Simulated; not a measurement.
Given this structure:

```cif
data_structure
_symmetry_space_group_name_H-M 'P 1'
_symmetry_Int_Tables_number 1
_cell_length_a 4.7406
_cell_length_b 4.7406
_cell_length_c 7.0411
_cell_angle_alpha 90.000
_cell_angle_beta 90.000
_cell_angle_gamma 120.000
_cell_volume 137.04
loop_
_atom_site_label
_atom_site_type_symbol
_atom_site_fract_x
_atom_site_fract_y
_atom_site_fract_z
_atom_site_occupancy
Pb1 Pb 0.00000 0.00000 0.00000 1
I1 I 0.33333 0.66667 0.25497 1
I2 I 0.66667 0.33333 0.74503 1
```

Say what kind of structure these coordinates give.

Answer. Chemical formula PbI₂. Its lattice is primitive hexagonal, its space group P-3m1 (No. 164). The arrangement is known as cadmium iodide (CdI₂, 1T) type. Cell content 1 Pb, 2 I; Z = 1. The polyhedra are PbI6 octahedra; they share edges. Each Pb is bonded to six I in an octahedral arrangement at 3.27 Å. Each I atom has three Pb in a trigonal pyramidal arrangement at 3.27 Å around it. The contacts within bonding distance build PbI2 layers parallel to (001).

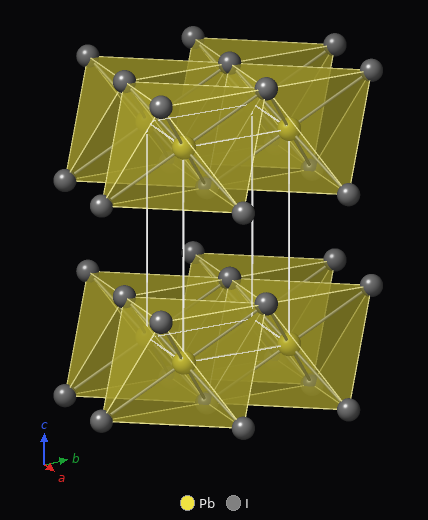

The image is a polyhedral drawing of a crystal, viewed slightly off an axis. Thin lines show the conventional unit cell, with boundary atoms drawn in all their periodic places. Some neighbours outside the box are added.

The structure was taken from a structure based on an entry of the Crystallography Open Database. The cell was then strained or its atoms displaced on purpose. It went into a calculation with the program.

Timing: the r2SCAN single point behind this (3 atoms in its input) took 3.3 s on 4 threads of Arm Neoverse V2, with a peak memory of 0.75 GiB. Launch command: `dft run input.yaml --threads 4 --pin off --max-ram 5529MiB --backend cpu --events-out ev --progress --plain --runs-dir out`. The host was shared, and the program was a development build.
